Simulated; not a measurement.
## Energy of GaAs along a strain of the cell

System: GaAs (2 atoms in the cell).
Method: DFT r2SCAN, scalar-relativistic, plane waves, PAW, no spin polarisation.

The 6 runs differ only in the geometry, by a strain of the cell at fixed fractional positions. Against run 4, the strain is εxx = −0.99 η and εyy = η. The structure derives from an entry of the Crystallography Open Database.

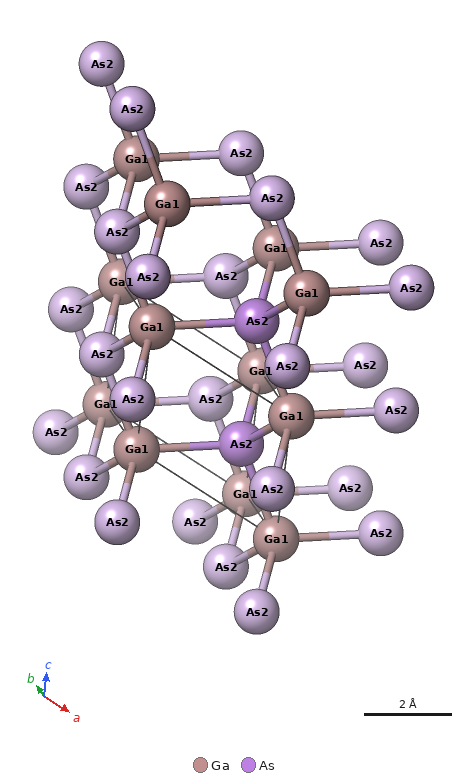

Figure 1. The structure of run 4 (ball-and-stick view of the reduced cell, repeated 1 × 1 × 2, seen slightly off an axis; neighbours outside the cell are drawn fainter; atoms are numbered from 1 in the order of the input). An atom can appear more than once, as a periodic image.

### Input of run 4
```yaml
crystal:
  lattice:
    - [0.0, 2.81271575, 2.82685]
    - [2.84098425, 0.0, 2.82685]
    - [2.84098425, 2.81271575, 0.0]
  atoms:
    - { symbol: Ga, position: [0.0, 0.0, 0.0] }
    - { symbol: As, position: [0.75, 0.75, 0.75] }
basis:
  ecutwfc: 500
kpoints:
  mp_grid: { grid: [8, 8, 8] }
hamiltonian:
  xc: r2scan
scf:
  occupations: { method: gaussian, width: 0.05 }
output:
  forces: true
  stress: true
  eigenvalues: true
```

Command:
```bash
dft run input.yaml --threads 1 --pin off --max-ram 2560MiB --backend cpu --events-out ev --progress --plain --runs-dir out
```

Lattice vectors (Å) and fractional positions of run 4:
```
   0.000000    2.812716    2.826850
   2.840984    0.000000    2.826850
   2.840984    2.812716    0.000000
Ga  0.000000  0.000000  0.000000
As  0.750000  0.750000  0.750000
```

Run 2 differs from it as follows:
```diff
-    - [0.0, 2.81271575, 2.82685]
-    - [2.84098425, 0.0, 2.82685]
-    - [2.84098425, 2.81271575, 0.0]
+    - [0.0, 2.78444725, 2.82685]
+    - [2.86925275, 0.0, 2.82685]
+    - [2.86925275, 2.78444725, 0.0]
```

### Results, with one run withheld

```tsv
run	strain parameter η (%)	free energy per atom, from the lowest run given (meV)	pressure (GPa)	gap on the mesh (eV)
1	−1.2563	2.88	0.51	0.91
2	−1.0050	?	?	?
3	−0.2513	0.48	0.50	0.97
4	0.0000	0.18	0.50	0.99
5	0.2513	0.00	0.50	1.00
6	1.5075	0.90	0.50	0.96
```

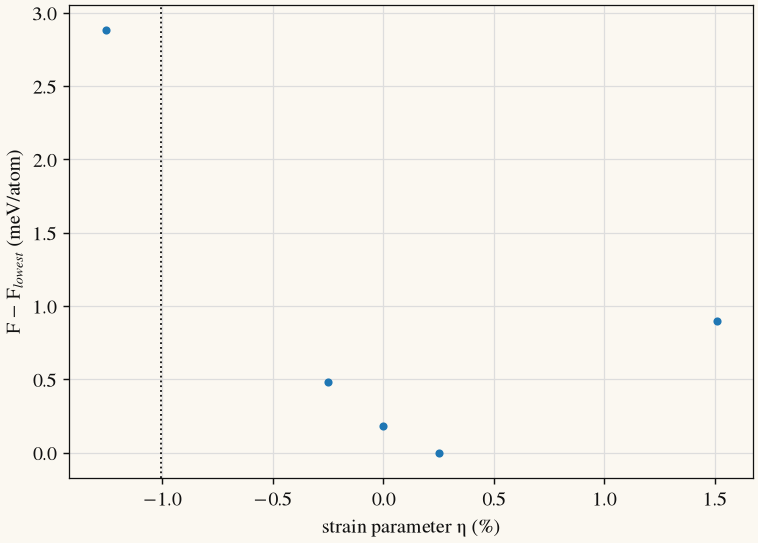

Figure 2. Free energy per atom of the runs given; the dotted line marks run 2.

What should run 2 give?

A cubic polynomial in the coordinate, fitted to the 5 runs given, misses them by under 0.01 meV per atom. With x = η − 0.0502, it reads F = 0.13444 − 0.85961 x + 0.95044 x² − 6.4618e-05 x³ (meV per atom). At run 2 it gives 2.10 meV per atom, and the run itself gives 2.10. The fit has its minimum at η = 0.5024 %. The gap on the mesh lies between 0.91 eV (run 1) and 1.00 eV (run 5); run 2 has 0.92 eV. These are gaps of this functional on this mesh, which can miss the band edges; they aren't the measured gap.

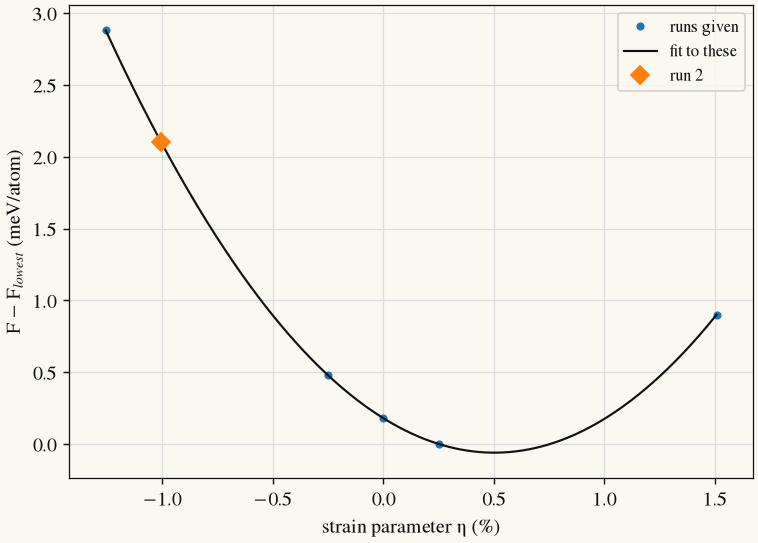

Figure 3. The fit and the withheld run.

### Output, shortened to warnings, some set-up lines, iterations and results (run 2)
```
Basis set: ecut = 500 eV, 1163 PW (Γ), exchange–correlation on 120×120×120 points (64 copies of the dense FFT grid, shifted against one another)
Symmetry: 4 space group operations
k-points: 95 of 512 (time reversal used)
Initial density: superposition of atomic densities (neutral atoms: chi_scale 0, normalization atom), corrected by the library's trained network
[...]
SCF iter   1: F=—  HF=-8655.740239 eV  |F-HF|=—  |Δ(HF+E_count)|=         —  Δρ=7.97e-3  dr2=1.08e-2  dr2_τ=4.43e-3  ethr=1.77e-3  ⟨swp⟩=5.5  Hψ=8340  notcnv=0
SCF iter   2: F=—  HF=-8655.749844 eV  |F-HF|=—  |Δ(HF+E_count)|=   9.61e-3  Δρ=1.66e-3  dr2=1.43e-3  dr2_τ=3.60e-5  ethr=3.85e-5  ⟨swp⟩=2.0  Hψ=4180  notcnv=0
SCF iter   3: F=—  HF=-8655.749444 eV  |F-HF|=—  |Δ(HF+E_count)|=   4.00e-4  Δρ=1.53e-3  dr2=3.89e-4  dr2_τ=3.37e-6  ethr=5.10e-6  ⟨swp⟩=2.0  Hψ=2571  notcnv=0
SCF iter   4: F=—  HF=-8655.749636 eV  |F-HF|=—  |Δ(HF+E_count)|=   1.92e-4  Δρ=2.90e-4  dr2=2.39e-5  dr2_τ=4.81e-7  ethr=1.39e-6  ⟨swp⟩=3.0  Hψ=3163  notcnv=0
SCF iter   5: F=—  HF=-8655.749626 eV  |F-HF|=—  |Δ(HF+E_count)|=   9.93e-6  Δρ=4.94e-5  dr2=1.34e-6  dr2_τ=1.17e-8  ethr=8.54e-8  ⟨swp⟩=2.0  Hψ=3040  notcnv=0
SCF iter   6: F=—  HF=-8655.749626 eV  |F-HF|=—  |Δ(HF+E_count)|=   4.29e-7  Δρ=1.54e-5  dr2=1.36e-7  dr2_τ=2.72e-9  ethr=4.78e-9  ⟨swp⟩=2.0  Hψ=3040  notcnv=0
SCF iter   7: F=-8655.749626 eV  HF=-8655.749626 eV  |F-HF|=3.83e-9  |Δ(HF+E_count)|=   1.53e-8  Δρ=3.80e-6  dr2=8.82e-9  dr2_τ=4.79e-11  ethr=3.57e-10  ⟨swp⟩=4.8  Hψ=6406  …
SCF 1 converged in 7 iterations: F = -8655.749626 eV  dr2 = 8.82e-9
SCF converged after 7 iterations
Free energy (F): -8655.749626 eV
Harris-Foulkes:  -8655.749626 eV  (|F-HF|=3.83e-9)
Internal energy: -8655.749626 eV  (E = F + TS)
E sigma→0 (E₀):  -8655.749626 eV
Fermi energy:    8.491200 eV
--- Per-component energies (eV) ---
  E_band       = -331.002116
  E_kinetic    = 218.622201
  E_local      = -3918.357892  (includes V_loc(G=0)·N_el)
  E_nonlocal   = -242.900957
  E_hartree    = 1976.842219
  E_xc         = -136.647967
  E_vxc        = -143.968624  (∫ρ·V_xc dr)
  E_paw        = -3851.990789  (= ΣΔE_a)
  E_vpaw       = -205.596168  (= ΣTr[D̂ρ^β])
  E_aug_tail   = -0.000044  (compensation charges beyond the density's cutoff)
  E_vtau       = 7.515417  (kinetic-family band-sum trace: ∫τ·v_τ [+ j·A + Jᵃ·Aᵃ] dr)
  E_ewald      = -2699.205919
  E_core_change = -2.110478  (= ΣΔE_core)
  E_smearing   = -0.000000  (= −TS)
  E_closure    = -0.000000  (closes the sum)
  Σ components = -8655.749626   (vs F -8655.749626, Δ=0.00e0)
--- Forces (eV/Å), atoms counted from 1 ---
  atom   1  Ga     0.00000000     0.00000000     0.00000000
  atom   2  As     0.00000000     0.00000000     0.00000000
  max |Σ_I F_I| component: 0.00e0 eV/Å
--- Stress (GPa, compression-positive) ---
       -0.535349       0.000000       0.000000
        0.000000       1.493127       0.000000
        0.000000       0.000000       0.556841
  P = ⅓ Tr σ = 0.5049 GPa (5.049 kbar)
```

Cost: 6 timed runs behind this (r2SCAN single point; inputs of 2 atoms) took 27 to 30 s of wall time each (median 28 s), on one thread of Intel Xeon at 2.5 GHz (Skylake/Cascade Lake). The hosts were shared, so the times are rough. The program was a development build.
